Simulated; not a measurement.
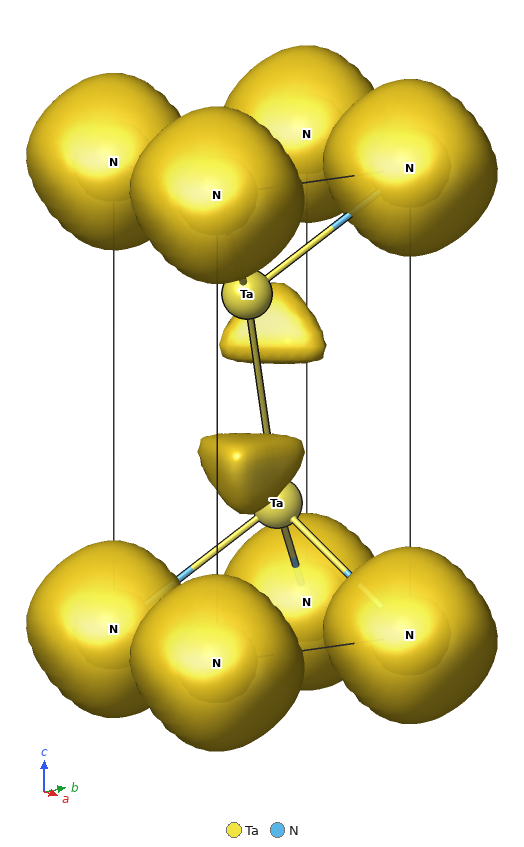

*Ta2N. Isosurface of the ELF at 0.65 (yellow), seen slightly off an axis. Only the valence region is drawn (cores and ρ < 0.01 e/Å³ removed). Sticks mark near contacts.*

Space group P-3m1; a cell that goes back to a database of computed crystals (as listed there, or changed since), not necessarily the ambient phase; not relaxed (largest force 0.8 eV/Å); computed pressure about −7 GPa in this cell.

These are results of an electronic-structure code, Kohn-Sham DFT of a periodic cell, PBE0, built-in PAW, not measurements.

Input file:

```
crystal:
  lattice:
    - [3.112861506, 0.0, 0.0]
    - [-1.556430753, 2.6958171426, 0.0]
    - [0.0, 0.0, 4.869841]
  atoms:
    - { symbol: Ta, position: [0.3333333333, 0.6666666667, 0.254711] }
    - { symbol: Ta, position: [0.6666666667, 0.3333333333, 0.745289] }
    - { symbol: "N", position: [0.0, 0.0, 0.0] }
hamiltonian:
  xc: pbe0
  pseudopotentials: { kind: paw }
kpoints:
  mp_grid: { grid: [5, 5, 3] }
scf:
  occupations: { method: fermi_dirac, width: 0.05 }
output:
  forces: true
  stress: true
  eigenvalues: true
  write_density: true
  write_potential: true
  elf: true
  volumetric_format: npy
```

Below, planes, directions and counts refer to the conventional cell (a = 3.11 Å, b = 3.11 Å, c = 4.87 Å, α = 90.00°, β = 90.00°, γ = 120.00°).

Q: Identify the bonds, lone pairs and shells in this picture.

A: The surface consists of one region wrapped around N (its valence shell) and two pockets between the atoms, centred on no nucleus (multi-centre or interstitial), counted in one cell of 3 atoms. Any copies at cell faces, edges or corners count once. Along the contacts the grid gives the following. Ta–N (2.18 Å): the ELF peaks at about 0.80 in the valence shell of N, 0.7 Å from its nucleus, and drops to about 0.15 between the two atoms (no shared electron pair shows on this line). Ta–Ta (2.99 Å): the ELF is about 0.35 at the midpoint.

Q: Does the calculation give a band gap?

A: It has no gap at the Fermi level in this calculation; for some compounds with open d or f shells that is a failure of the functional, or of the magnetic order tried, and not a property.

Timing: a run of the PBE0 single point behind this (3 atoms in its input) needed 11 s (wall time) on 2 threads of Arm Neoverse V2, with a peak memory of 0.72 GiB. Command: `dft run input.yaml --threads 2 --pin off --max-ram 5632MiB --backend cpu --events-out ev --progress --plain --runs-dir out`. The host was shared, so the time is rough. The program was a development build.
